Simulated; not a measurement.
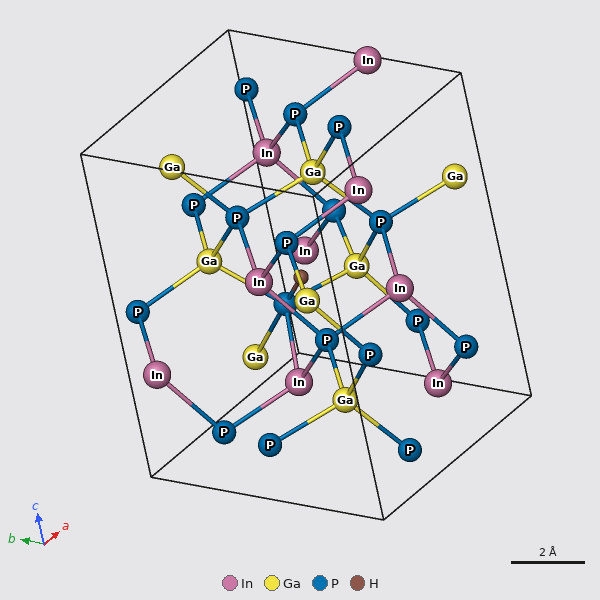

An orthographic ball-and-stick view of the structure, from a general direction. The wireframe shows the supercell. The host is InGaP$_{2}$, in a cell of 28 sites, and the cell carries a charge of -1.

Q: What imperfection does the supercell contain?

A: An interstitial hydrogen atom. It is bonded to one P at about 1.5 Å.

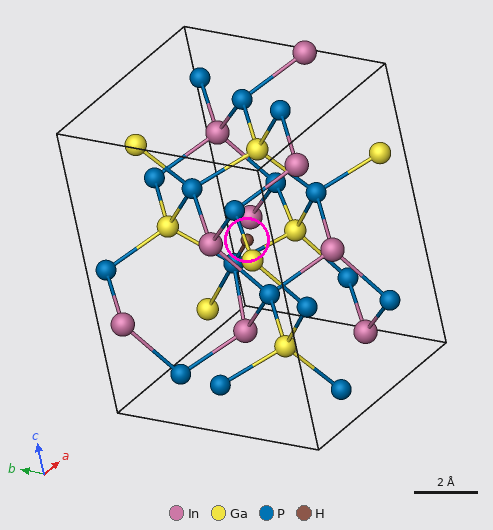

The same cell with a ring at the defect's site.

The atoms were relaxed in the host's cell with the program, DFT PBE, scalar-relativistic, plane waves, PAW.

Time and hardware: the PBE relaxation behind this (29 atoms in its input) took 99 s of wall time on 4 threads of Arm Neoverse V2, with a peak memory of 2.1 GiB. The machine was shared, and the program was a development build.
